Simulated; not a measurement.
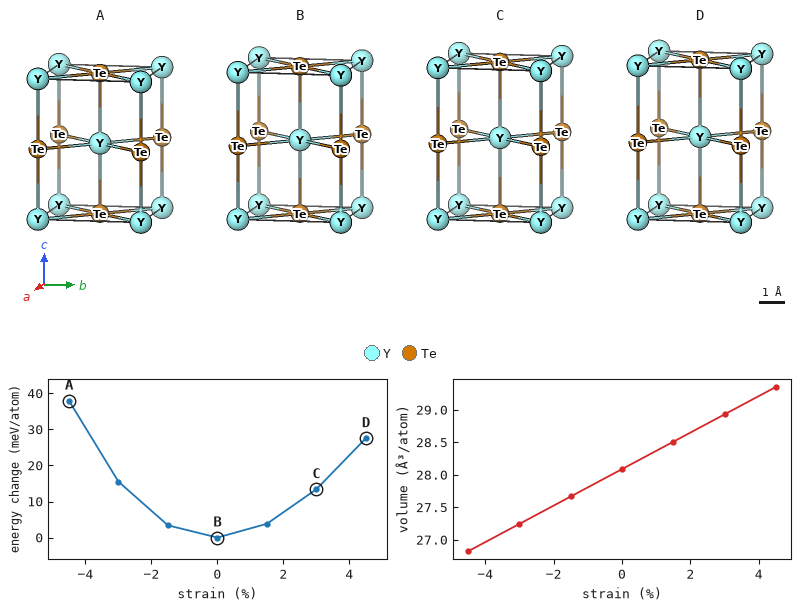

Members of a series of calculations on a crystal of YTe (set up in Fm-3m), marked on the first curve. A ball-and-stick model of the cell of the calculation, seen slightly off an axis.

The calculation used an electronic-structure code, DFT PBEsol, scalar-relativistic, plane waves, PAW. Set-up: plane-wave cutoff 420 eV; k-point mesh 12 × 12 × 10; occupations gaussian; smearing width 0.1 eV; no spin polarisation.

### Describe the series.

Strain along c alone, the other axes held, atoms relaxed. A (strain −4.5 %): energy change 38.0 meV/atom, volume 26.82 Å³ per atom. B (strain 0.0 %): energy change 0.0 meV/atom, volume 28.09 Å³ per atom. C (strain 3.0 %): energy change 13.4 meV/atom, volume 28.93 Å³ per atom. D (strain 4.5 %): energy change 27.5 meV/atom, volume 29.35 Å³ per atom. The rest compares A with D. Cell: a = b unchanged at 4.299 Å, c 5.806 → 6.353 Å (+9.4 %). Volume +9.4 %. Among the bonded contacts that change: Te–Y 2.903 → 3.177 Å.

Run times: 7 of the runs behind this (PBEsol single point; inputs of 4 atoms) needed 8.5 to 13 s of wall time each (median 9.6 s), on one thread of AMD EPYC 9R45 (Zen 5). The hosts were shared, and the program was a development build.
